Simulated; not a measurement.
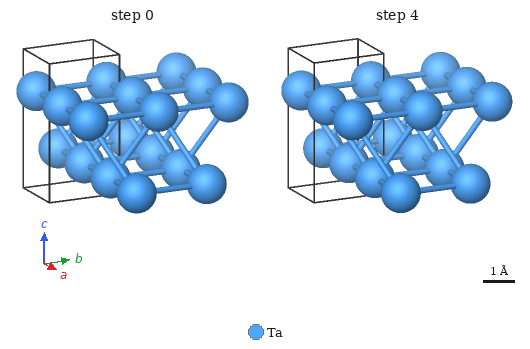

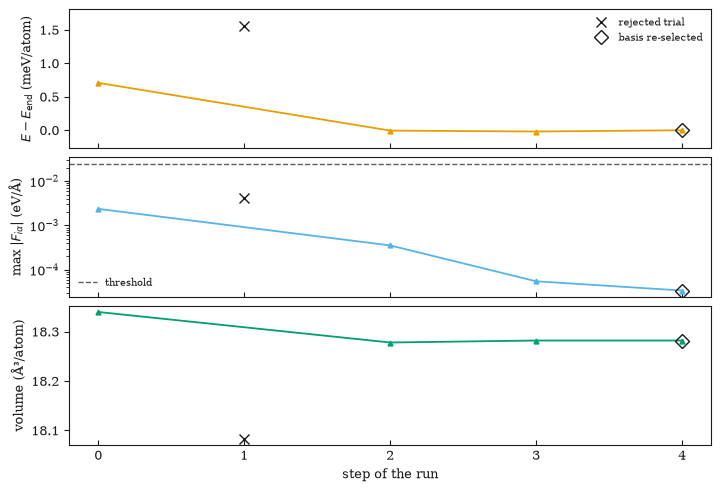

First and last geometry of a relaxation of crystalline Ta (set up in Fmmm), with the history of the run. A ball-and-stick model of the cell of the calculation, repeated 3 × 2 × 1 with one cell outlined, seen slightly off an axis.

Case: 2 of 2 H taken out, relaxed.

Level of theory: DFT PBE, scalar-relativistic, plane waves, PAW. Settings: plane-wave cutoff 420 eV; k-point mesh 14 × 14 × 8; occupations gaussian; smearing width 0.1 eV; no spin polarisation; cell and atoms relaxed; force threshold 0.025 eV/Å; at most 70 steps.

What do the curves and the structures tell?

It converged. After 2 accepted moves (4 points after the start) the energy has fallen by 0.7 meV per atom. The largest force component goes from 0.0024 to under 0.0001 eV/Å. Pressure: −0.64 GPa at the start and 0.00 GPa at the end. The line search rejected the trial step at point 1 of the run, counted from 0. At 1 point the geometry stayed and the basis and grid were re-selected for the new cell (energy shift of less than 0.05 meV per atom at most each time). No atom moves by more than 0.005 Å relative to the cell. The drawn cell changes as follows: a = b 2.883 → 2.872 Å (−0.4 %), c 4.671 → 4.698 Å (+0.6 %), γ 109.1° → 109.3°; the volume changes by −0.3 %. Among the contacts that change: Ta–Ta 3.344 → 3.323 Å, Ta–Ta 2.883 → 2.872 Å, Ta–Ta 3.312 → 3.317 Å. The space group (tolerance 0.01 Å) goes from Fmmm (No. 69) to I4/mmm (No. 139).

```csv
step,"E − E(0), meV/atom","largest force component, eV/Å","pressure, GPa","volume, Å³/atom",note
0,0.00,0.0024,-0.64,18.340,
1,0.85,0.0042,2.27,18.083,rejected
2,-0.71,0.0004,0.04,18.278,
3,-0.73,0.0001,0.00,18.282,
4,-0.71,0.0000,0.00,18.282,"same geometry, new basis"
```

Run time: the PBE cell relaxation behind this (2 atoms in its input) took 30 s of wall time on 2 threads of Arm Neoverse V1, with a peak memory of 0.44 GiB. The command was `dft run input.yaml --threads 2 --pin off --max-ram 5120MiB --backend cpu --events-out ev --progress --plain --runs-dir out`. The host was shared, so the time is rough. The program was a development build.
